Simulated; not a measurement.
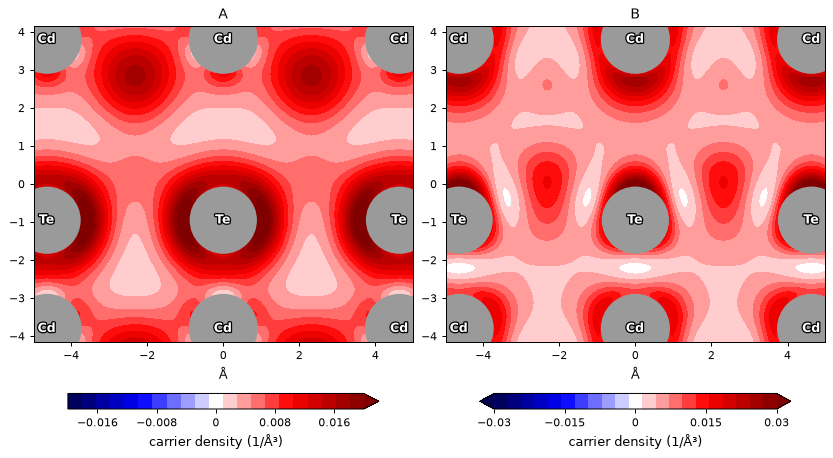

CdTe, doped once with holes and once with electrons (0.1 e in the calculation's cell of 4 atoms, uniform background, atoms fixed). Each panel shows the carrier's density (positive where it sits) on the (100) plane of the conventional cell; grey discs cover the cores. Cores are masked to 0.9 Å (Cd) and 0.9 Å (Te).

Space group P6_3mc. This isn't the usual form at ambient conditions. The cell comes from a database of computed structures, not from a measurement.

Method: DFT PBE, scalar-relativistic, plane waves, PAW.

Tell the hole from the electron.

Answer. A is the hole: outside the cores it is densest 1.0 Å from a tellurium nucleus; it divides as Te about 75 % and Cd about 25 %. B is the electron: outside the cores it is densest at the edge of the masked core of Te; it divides as Te about 60 % and Cd about 40 %. Shares are sums over atomic cells sized by the Bader volumes, which fill 35 % (Cd) and 65 % (Te) of the cell, so only an excess over these marks a preference; they are shares of the net change, screening included, and the band-edge orbitals themselves can be more concentrated.

Run times: 38 s (hole) and 40 s (electron), on 2 threads of Arm Neoverse N1, with other jobs on the host.
